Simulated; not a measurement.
System: Ni₃Ge, space group Pm-3m (No. 221).

Starting cell:
```xyz
4
Lattice="3.5779 0.0000 0.0000 0.0000 3.5779 0.0000 0.0000 0.0000 3.5779" Properties=species:S:1:pos:R:3 pbc="T T T"
Ni    1.7890    0.0000    1.7890
Ni    0.0000    1.7890    1.7890
Ni    1.7890    1.7890    0.0000
Ge    0.0000    0.0000    0.0000
```

How it was computed, with an electronic-structure code: one atom of a crystal moved along a line, all else fixed, by plane-wave density functional theory with PAW datasets, free energies less that of the undisturbed cell, pressure positive in compression; scalar-relativistic. Level: PBE, no spin polarisation.

wave cutoff 420 eV; k mesh 14×14×14; occupations Gaussian; smearing width 0.15 eV; k shift (0, 0, 0) (mesh steps); start relaxed; moved atom 1; direction (−1, 0, 0) (Cartesian unit vector).

The points at displacement −0.45, −0.15, 0.3 and 0.6 follow from computed ones by symmetry.

What does the calculation give for the energy change, force along the direction (sum over moved atoms) and pressure against displacement? The displacement takes the values −0.600, −0.450, −0.300, −0.150, 0.000, 0.150, 0.300, 0.375, 0.450, 0.525, 0.600 Å.

The energy rises on both sides of the starting structure, which is therefore the lowest of these points. The energy change is 1.56 eV/cell at displacement −0.600 Å and 1.56 eV/cell at 0.600 Å; the lowest computed point is at displacement 0.000 Å (0.00 eV/cell). The force along the direction (sum over moved atoms) falls from 5.7 eV/Å at displacement −0.600 Å to −5.7 eV/Å at 0.600 Å, and changes sign near 0.00 Å. The pressure goes from 20.1 GPa at displacement −0.600 Å to 20.1 GPa at 0.600 Å, not monotonically, with a low of 0.0 GPa at 0.000 Å.

```json
{"displacement (Å)": "-0.600", "energy change (eV/cell)": "1.56", "force along the direction (sum over moved atoms) (eV/Å)": "5.7", "pressure (GPa)": "20.1"}
{"displacement (Å)": "-0.450", "energy change (eV/cell)": "0.84", "force along the direction (sum over moved atoms) (eV/Å)": "4.0", "pressure (GPa)": "11.4"}
{"displacement (Å)": "-0.300", "energy change (eV/cell)": "0.36", "force along the direction (sum over moved atoms) (eV/Å)": "2.5", "pressure (GPa)": "5.1"}
{"displacement (Å)": "-0.150", "energy change (eV/cell)": "0.09", "force along the direction (sum over moved atoms) (eV/Å)": "1.2", "pressure (GPa)": "1.3"}
{"displacement (Å)": "0.000", "energy change (eV/cell)": "0.00", "force along the direction (sum over moved atoms) (eV/Å)": "0.0", "pressure (GPa)": "0.0"}
{"displacement (Å)": "0.150", "energy change (eV/cell)": "0.09", "force along the direction (sum over moved atoms) (eV/Å)": "-1.2", "pressure (GPa)": "1.3"}
{"displacement (Å)": "0.300", "energy change (eV/cell)": "0.36", "force along the direction (sum over moved atoms) (eV/Å)": "-2.5", "pressure (GPa)": "5.1"}
{"displacement (Å)": "0.375", "energy change (eV/cell)": "0.58", "force along the direction (sum over moved atoms) (eV/Å)": "-3.2", "pressure (GPa)": "7.9"}
{"displacement (Å)": "0.450", "energy change (eV/cell)": "0.84", "force along the direction (sum over moved atoms) (eV/Å)": "-4.0", "pressure (GPa)": "11.4"}
{"displacement (Å)": "0.525", "energy change (eV/cell)": "1.17", "force along the direction (sum over moved atoms) (eV/Å)": "-4.8", "pressure (GPa)": "15.4"}
{"displacement (Å)": "0.600", "energy change (eV/cell)": "1.56", "force along the direction (sum over moved atoms) (eV/Å)": "-5.7", "pressure (GPa)": "20.1"}
```

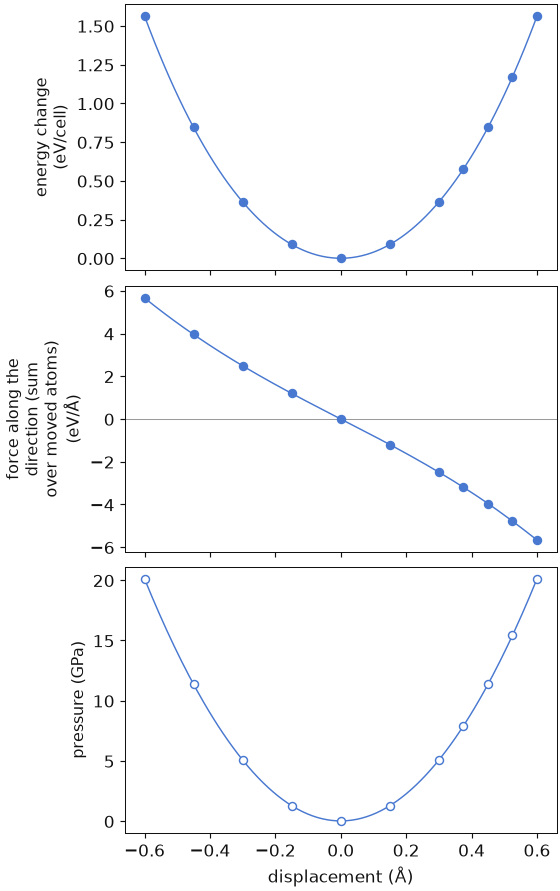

Keep in mind: no spin polarisation, a magnetic state may lie lower.

Cost: 7 of the runs behind this (PBE single point; inputs of 4 atoms) needed 4.8 to 56 s of wall time each (median 35 s), on one thread of Intel Xeon 6975P-C (Granite Rapids). Launch command: `dft run input.yaml --threads 1 --pin off --max-ram 2560MiB --backend cpu --events-out ev --progress --plain --runs-dir out`. The hosts were shared, so the times are rough. The program was a development build.
